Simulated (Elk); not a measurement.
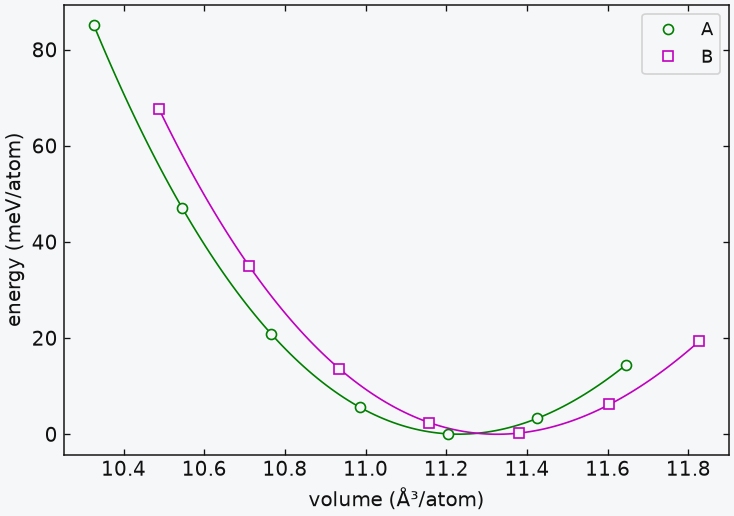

The figure compares two calculations of the energy against volume, each curve from its own zero. The first is for TaC, space group Fm-3m (No. 225).

The cell holds 2 atoms.

Method: all-electron LAPW DFT, no spin polarisation; energies at scaled volumes of the given cell, shape and fractions fixed, counted from the fit's minimum, third-order Birch-Murnaghan fit (Elk 11.2.3 (patched build)). Level: PBE.

```json
{"setting": "k mesh", "value": "10×10×10"}
{"setting": "occupations", "value": "Fermi–Dirac"}
{"setting": "smearing width", "value": "0.05 eV"}
{"setting": "potentials", "value": "APW+lo"}
{"setting": "program settings", "value": "rgkmax 8"}
```

In the second, Ta is replaced by Nb on all its sites, which gives NbC in the same structure.

> Which of A and B is the second calculation, and what did the change do?

B. The equilibrium volume rises from 11.23 to 11.33 Å³/atom (+0.9 %) and the bulk modulus falls from 322 to 303 GPa (−5.9 %).

For both, limits of the calculation: basis light for moduli.

V0 and the bulk modulus come from third-order Birch–Murnaghan fits.

Wall times with 2 atoms in the input: PBE equation of state, 79 s on 4 threads of AMD EPYC 7R43 (Zen 3); PBE single point, 3 min on 2 threads of Intel Xeon Platinum 8488C (Sapphire Rapids). Launch command of the longer: `OMP_NUM_THREADS=2 elk`. The times give a sense of scale, and aren't a controlled comparison. The hosts were shared with other jobs.
